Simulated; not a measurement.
```
CELL_PARAMETERS angstrom
4.56902 0.00000 0.00000
0.00000 4.56902 0.00000
0.00000 0.00000 4.56902
ATOMIC_POSITIONS crystal
Be 0.25000 0.25000 0.25000
Be 0.75000 0.75000 0.25000
Be 0.75000 0.25000 0.75000
Be 0.25000 0.75000 0.75000
Be 0.75000 0.25000 0.25000
Be 0.25000 0.75000 0.25000
Be 0.25000 0.25000 0.75000
Be 0.75000 0.75000 0.75000
B 0.00000 0.00000 0.00000
B 0.50000 0.50000 0.00000
B 0.50000 0.00000 0.50000
B 0.00000 0.50000 0.50000
```

Space group Fm-3m; computed without spin polarisation.

Theory: DFT HSE06, scalar-relativistic, plane waves, PAW.

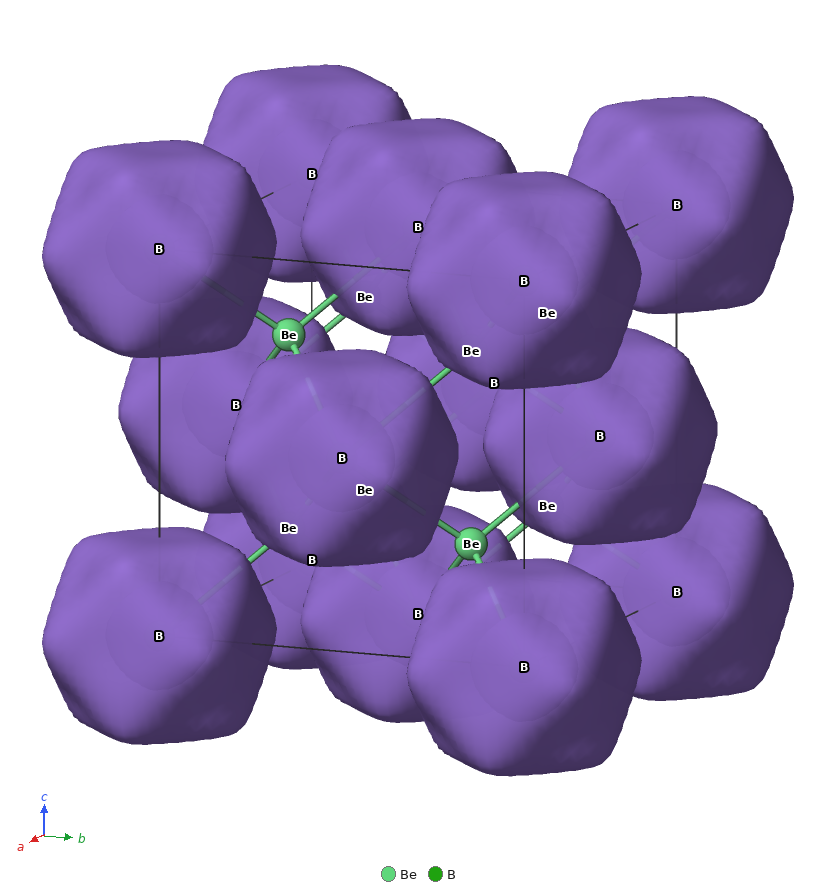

Be2B. Isosurface of the ELF at 0.6 (purple), seen slightly off an axis. Core shells and regions of very low density are left out. Sticks mark near contacts.

Core electrons are frozen (PAW), and the valence fields are smoothed inside the atomic spheres.

**Where are the electrons localised?**

The surface consists of four regions wrapped around B (the valence shell of each), counted in one cell of 12 atoms. Any copies at cell faces, edges or corners count once. Along the contacts the grid gives the following. Be–B (1.98 Å): the ELF peaks at about 0.80 in the valence shell of B, 0.9 Å from its nucleus, and is about 0.80 at the midpoint.

**Does the calculation make it a metal, or give it a gap?**

It has no gap at the Fermi level at this level of theory.

The HSE06 single point behind this (3 atoms in its input) took 4 min of wall time on 2 threads of Arm Neoverse V1, with a peak memory of 1.8 GiB. The command was `dft run input.yaml --threads 2 --pin off --max-ram 5120MiB --backend cpu --events-out ev --progress --plain --runs-dir out`. The host was shared, so the time is rough. The program was a development build.
